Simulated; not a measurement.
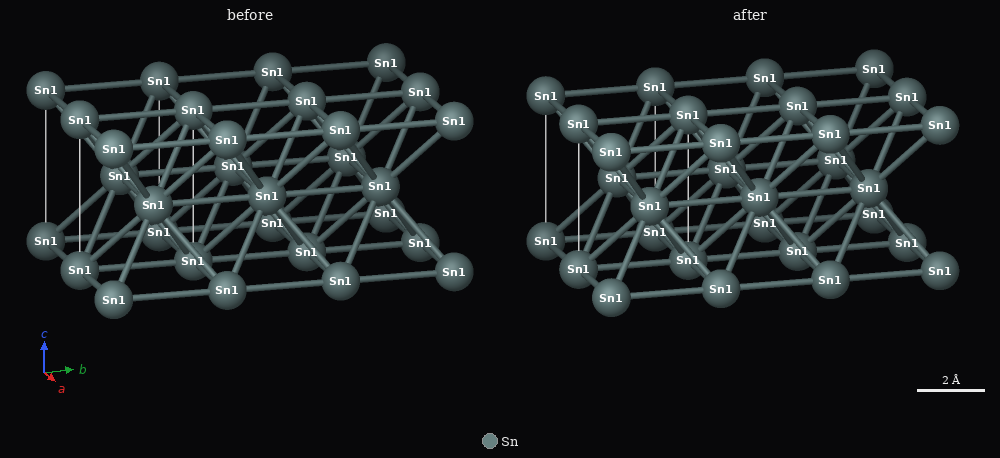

Left: a symmetric starting cell of Sn. Right: the same structure after one change, at the same scale. Style: ball-and-stick. Shown: the conventional cell (2 times the calculation's cell), repeated 2 × 3 × 1 with one cell outlined, slightly off an axis. Lengths and directions refer to the drawn axes.

Method: DFT PBE, scalar-relativistic, plane waves, PAW. (plane-wave cutoff 420 eV; k-point mesh 16 × 16 × 16; occupations gaussian; smearing width 0.1 eV; no spin polarisation)

Question: What distinguishes the right structure from the left one?

Answer: All lengths are scaled by −3.5 % (volume −10.1 %), the atoms keeping their fractional coordinates. No relaxation follows. The starting cell wasn't computed here and needn't be at equilibrium, so the pressure needn't be due to the change alone.

Question: What does the change do?

Answer: The pressure is 4.7 GPa (not all of it need come from the change, since the unchanged cell can be under pressure at this level too). The principal stresses (compression positive) are 5.3 GPa along a, 4.5 GPa along c, 4.2 GPa along b. All forces vanish by symmetry. Near-neighbour distances before and after: Sn–Sn 3.551 → 3.427 Å, Sn–Sn 3.453 → 3.332 Å, Sn–Sn 3.406 → 3.287 Å. The space group stays Immm (No. 71).

Cost: the PBE single point behind this took 8.5 s of wall time on one thread (processor not recorded). The command was `dft run input.yaml --threads 1 --pin off --max-ram 1331MiB --backend cpu --events-out ev --progress --plain --runs-dir out`. The program was a development build.
